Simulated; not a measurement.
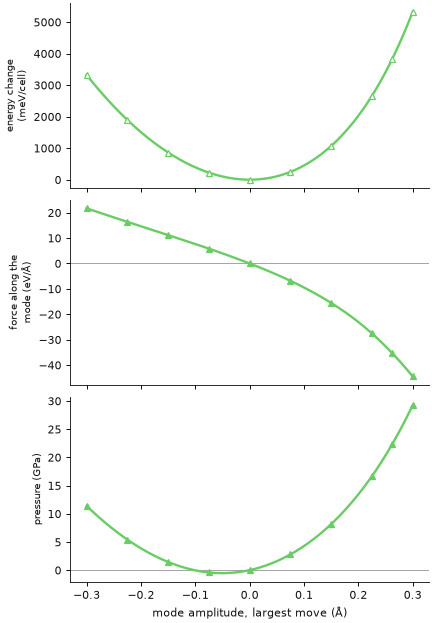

Calculation: a normal mode of the cell frozen into a crystal at growing amplitude, by plane-wave density functional theory with PAW datasets, free energies less that of the undisturbed cell, pressure positive in compression; scalar-relativistic. Level: PBEsol, no spin polarisation.

wave cutoff 420 eV; k mesh 16×16×16; occupations Gaussian; smearing width 0.15 eV; k shift (0, 0, 0) (mesh steps); start relaxed.

Starting cell:
```yaml
crystal:
  lattice:
    - [0.00000, 3.20250, 0.00000]
    - [1.60125, 1.60125, -3.90787]
    - [-4.80375, 1.60125, -3.90787]
  atoms:
    - { symbol: Si, position: [0.33450, 0.99825, 0.33275] }
    - { symbol: Si, position: [0.33450, 0.49825, 0.83275] }
    - { symbol: Si, position: [0.66550, 0.50175, 0.16725] }
    - { symbol: Si, position: [0.66550, 0.00175, 0.66725] }
    - { symbol: W, position: [0.00000, 0.00000, 0.00000] }
    - { symbol: W, position: [0.00000, 0.50000, 0.50000] }
```

Displacement pattern for amplitude 1 (x, y, z for each atom, in the order of the cell):
```csv
atom,x,y,z
Si1,0.00,0.00,1.00
Si2,0.00,0.00,1.00
Si3,0.00,0.00,-1.00
Si4,0.00,0.00,-1.00
W5,0.00,0.00,0.00
W6,0.00,0.00,0.00
```

Figure. Energy change, force along the mode and pressure against mode amplitude for Si₂W, space group I4/mmm (No. 139).

The energy rises on both sides of the starting structure, which is therefore the lowest of these points. The energy change is 3321.9 meV/cell at mode amplitude −0.3000 Å and 5330.0 meV/cell at 0.3000 Å; the lowest computed point is at mode amplitude 0.0000 Å (0.0 meV/cell), in a single well. The force along the mode falls from 21.7 eV/Å at mode amplitude −0.3000 Å to −44.5 eV/Å at 0.3000 Å, and changes sign near 0.000 Å. The pressure goes from 11.4 GPa at mode amplitude −0.3000 Å to 29.3 GPa at 0.3000 Å, not monotonically, with a low of −0.4 GPa at −0.0750 Å, and changes sign near −0.092 Å and −0.001 Å. The harmonic force constant k (E = k x²/2 near the start) is 83.3 eV/Å².

Time and hardware: 10 of the runs behind this (PBEsol single point; inputs of 6 atoms) took 24 to 34 s of wall time each (median 27 s), on 2 threads of AMD EPYC 9R45 (Zen 5). Launch command: `dft run input.yaml --threads 2 --pin off --max-ram 5120MiB --backend cpu --events-out ev --progress --plain --runs-dir out`. The hosts were shared, so the times are rough. The program was a development build.
